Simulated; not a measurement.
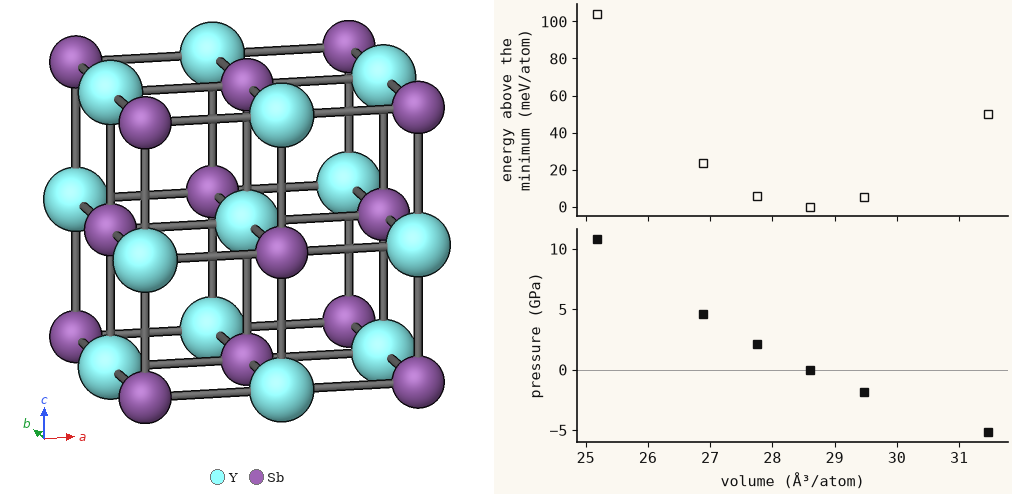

The figure shows the energy above the minimum and pressure against volume for YSb, space group Fm-3m (No. 225). The conventional cell is drawn beside the plot.

Structure:
```
Y Sb
1.0
     0.00000    3.05851    3.05851
     3.05851    0.00000    3.05851
     3.05851    3.05851    0.00000
Y Sb
1 1
Direct
  0.50000 0.50000 0.50000
  0.00000 0.00000 0.00000
```

How it was computed, with an electronic-structure code: third-order Birch-Murnaghan fit to density functional energies at scaled volumes of the given relaxed cell, shape and atoms relaxed at each volume (as far as symmetry leaves them free); energies count from the fitted minimum; plane waves with PAW datasets, Γ-centred k mesh. Level: PBEsol, no spin polarisation.

wave cutoff 420 eV; k mesh 12×12×12; occupations Gaussian; smearing width 0.1 eV.

The points at volume 26.036 Å³/atom and 30.328 Å³/atom are left out of the plot. What values does the calculation give there?

```csv
volume (Å³/atom),energy above the minimum (meV/atom),pressure (GPa)
26.036,55.5,7.45
30.328,19.1,-3.40
```

Wall time of the runs with 2 atoms in the input, where recorded: PBEsol single point (7 runs), 2.9 to 3.7 s each; PBEsol cell relaxation, 16 s. They ran on one thread of Arm Neoverse V2. The times give a sense of scale, and aren't a controlled comparison. The hosts were shared with other jobs. The program was a development build.
